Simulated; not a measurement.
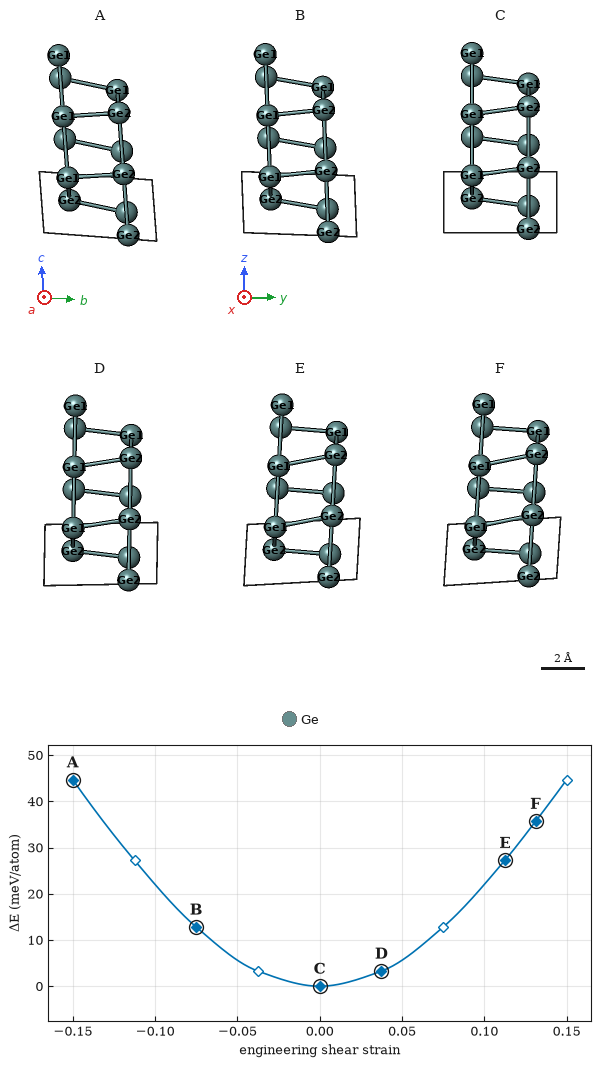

A scan of crystalline Ge (Imma): the cell is strained in shear in the yz plane, with the atoms kept at their fractional coordinates. x, y and z are the Cartesian axes of the input. The lettered frames are marked on the plot. Hollow markers are points alike by symmetry, not computed again. A ball-and-stick model of the conventional cell (2 times the calculation's cell), repeated 1 × 1 × 3 with one cell outlined, seen along the a axis. Lengths and directions refer to the drawn axes.

Computed with DFT PBEsol, scalar-relativistic, plane waves, PAW. Set-up: plane-wave cutoff 420 eV; k-point mesh 20 × 20 × 20; occupations gaussian; smearing width 0.15 eV; no spin polarisation. Energies (free energies at the smearing named) are counted from the cell as listed in its source, which wasn't relaxed.

Read off the main features of the energy profile.

Answer. The lowest computed point lies at the strain 0.00 (0.0 meV/atom). The unrelaxed reference is under a pressure of −2.5 GPa. The distortion takes the space group from Imma to C2/m. At the strain −0.15 the cell of the drawing goes b 5.302 → 5.317 Å, c 2.874 → 2.882 Å, α 90.0° → 98.6°.

Run times: 5 of the runs behind this (PBEsol single point; inputs of 2 atoms) took 84 s to 1.9 min of wall time each (median 1.7 min), on one thread of Intel Xeon Platinum 8259CL (Skylake/Cascade Lake). The hosts were shared, so the times are rough. The program was a development build.
